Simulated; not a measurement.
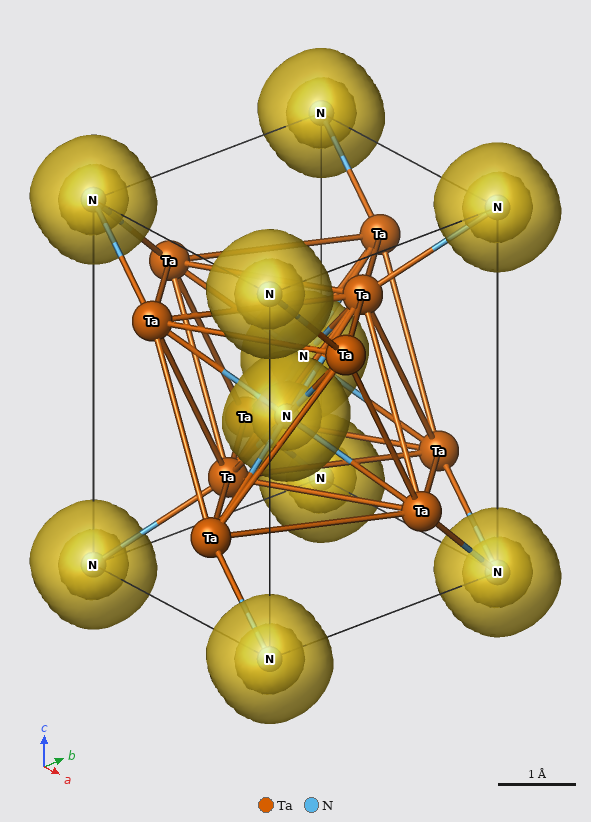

The picture shows: Ta2N. Isosurface of the electron localisation function at 0.7 (yellow), seen at an oblique angle. Only the valence region is drawn (cores and ρ < 0.01 e/Å³ removed). Sticks mark near contacts.

Space group P-31m; a cell that goes back to a database of computed crystals (as listed there, or changed since), not necessarily the ambient phase; computed pressure about −5 GPa in this cell; computed without spin polarisation.

The calculation used an electronic-structure code, DFT PBEsol, scalar-relativistic, plane waves, PAW.

Input file:

```
crystal:
  lattice:
    - [5.2965720514, 0.0, 0.0]
    - [-2.6482860257, 4.5869659495, 0.0]
    - [0.0, 0.0, 4.9391825701]
  atoms:
    - { symbol: Ta, position: [0.66636167, 0.66636167, 0.75361826] }
    - { symbol: Ta, position: [0.0, 0.33363833, 0.75361826] }
    - { symbol: Ta, position: [0.33363833, 0.0, 0.75361826] }
    - { symbol: Ta, position: [0.33363833, 0.33363833, 0.24638174] }
    - { symbol: Ta, position: [0.0, 0.66636167, 0.24638174] }
    - { symbol: Ta, position: [0.66636167, 0.0, 0.24638174] }
    - { symbol: "N", position: [0.66666667, 0.33333333, 0.5] }
    - { symbol: "N", position: [0.33333333, 0.66666667, 0.5] }
    - { symbol: "N", position: [0.0, 0.0, 0.0] }
basis:
  ecutwfc: 420
kpoints:
  mp_grid: { grid: [12, 12, 8] }
hamiltonian:
  xc: pbesol
scf:
  occupations: { method: gaussian, width: 0.1 }
output:
  forces: true
  stress: true
  eigenvalues: true
  populations: true
  write_density: true
  write_potential: true
  elf: true
  volumetric_format: npy
```

Run with:

```sh
dft run input.yaml --threads 2 --pin off --max-ram 5120MiB --backend cpu --events-out ev --progress --plain --runs-dir out
```

Below, planes, directions and counts refer to the conventional cell (a = 5.30 Å, b = 5.30 Å, c = 4.94 Å, α = 90.00°, β = 90.00°, γ = 120.00°).

Identify the bonds, lone pairs and shells in this picture.

Answer. At this value the surface marks out three regions wrapped around N (the valence shell of each), counted in one cell of 9 atoms. Any copies at cell faces, edges or corners count once. Along the contacts the grid gives the following. Ta–N (2.15 Å): the ELF peaks at about 0.80 in the valence shell of N, 0.6 Å from its nucleus, and drops to about 0.20 between the two atoms (no localised pair shows between them). Ta–Ta (3.00 Å): the ELF is about 0.40 at the midpoint.

The PBEsol single point behind this (9 atoms in its input) took 69 s (wall time) on 2 threads of Intel Xeon at 2.5 GHz (Skylake/Cascade Lake), with a peak memory of 0.84 GiB. The host was shared, so the time is rough. The program was a development build.
